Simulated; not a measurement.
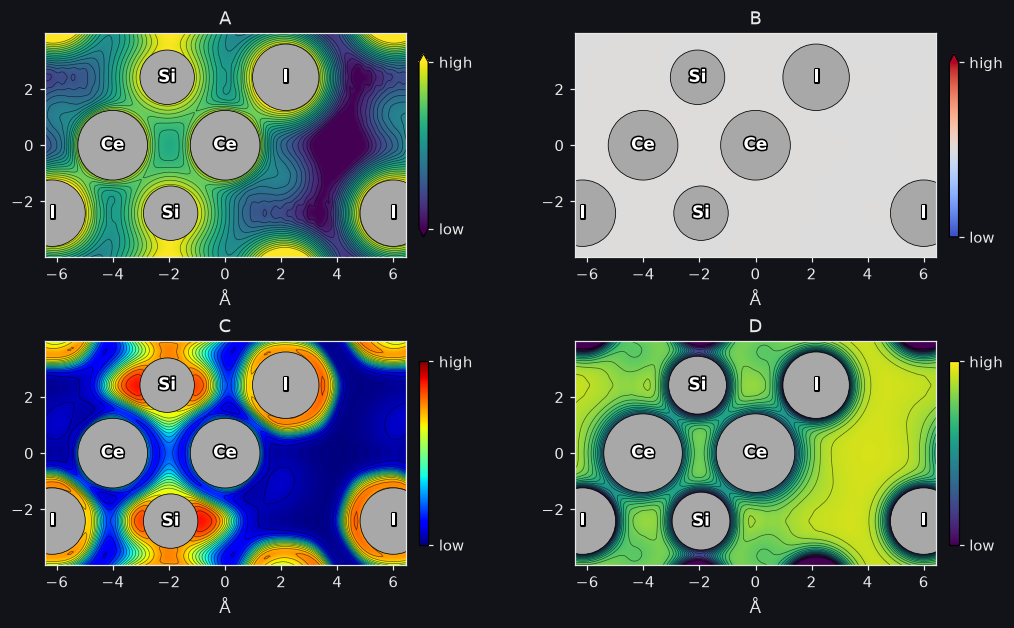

CeSiI: 4 fields on the (110) plane of the conventional cell, with unlabelled colour scales. Grey discs cover the atomic cores.

Space group P-3m1; a cell that goes back to a database of computed crystals (as listed there, or changed since), not necessarily the ambient phase; the SCF solution may not be the lowest one; no Hubbard U on the f states and no spin–orbit coupling; spin-polarised.

All numbers below come from an electronic-structure code, Kohn-Sham DFT of a periodic cell, PBE, built-in PAW.

Q: The panels show electron localisation function, electrostatic potential energy of an electron, spin density and valence pseudo-density in some order. Assign them.

A: Panel A: valence pseudo-density. Panel B: spin density (confined to the magnetic sites and close to zero elsewhere). Panel C: electron localisation function. Panel D: electrostatic potential energy of an electron (low next to the atoms, rising into the space between them). From the grid: Ce–Si (3.11 Å): ρ is about 0.19 e/Å³ halfway; the ELF peaks at about 0.70 in the valence shell of Si, 1.0 Å from its nucleus, and drops to about 0.15 between the two atoms. Ce–I (3.25 Å): ρ is about 0.2 e/Å³ halfway; the ELF peaks at about 0.75 in the valence shell of I, 1.3 Å from its nucleus, and drops to about 0.15 between the two atoms (no shared electron pair shows on this line).

Run time: the PBE single point behind this (6 atoms in its input) took 33 s on 2 threads of Arm Neoverse V1, with a peak memory of 0.7 GiB. The command was `dft run input.yaml --threads 2 --pin off --max-ram 5632MiB --backend cpu --events-out ev --progress --plain --runs-dir out`. The host was shared, so the time is rough. The program was a development build.
